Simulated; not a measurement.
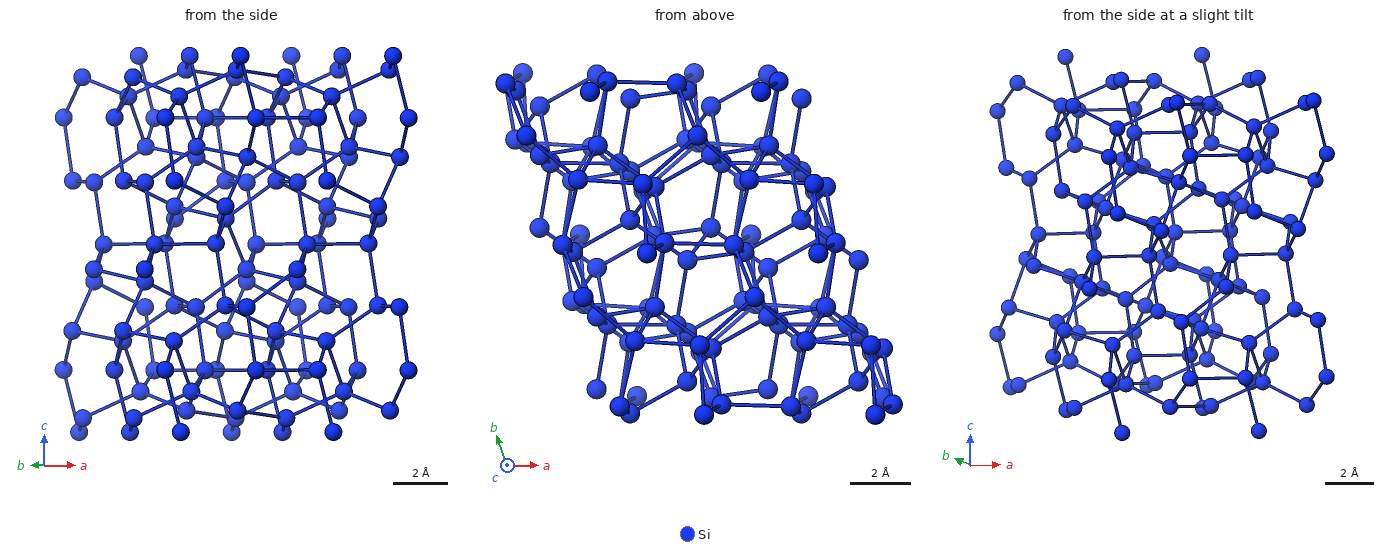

A ball-and-stick picture of a periodic slab, seen from the side, from above and from the side at a slight tilt. The surface normal points up in side views; the vacuum is left out. 2×2 cells are drawn in the plane, with atoms at the edges repeated.

The cell holds 26 Si. The slab was cut from bulk Si (Ia-3).

Give the thickness from the bottom atom to the top atom.

Answer. About 14 Å from the lowest to the highest atom.

Which lattice plane is parallel to the surface?

Answer. (1 1 0).

Theory: DFT r2SCAN, scalar-relativistic, plane waves, PAW. Numerical settings: wavefunction cutoff 500 eV, k-grid 7×7×1, Gaussian smearing of 0.1 eV, no spin polarisation.

Give the work function of each face.

Answer. 4.69 eV on both faces.

Provenance: a structure based on an entry of the Crystallography Open Database, from which, or from its relaxed cell, a slab was cut. The atoms were relaxed in a fixed cell with DFT r2SCAN, scalar-relativistic, plane waves, PAW.

The r2SCAN relaxation behind this (26 atoms in its input) took 7.8 min on 4 threads of Intel Xeon 6975P-C (Granite Rapids), with a peak memory of 4.4 GiB. The host was shared, and the program was a development build.
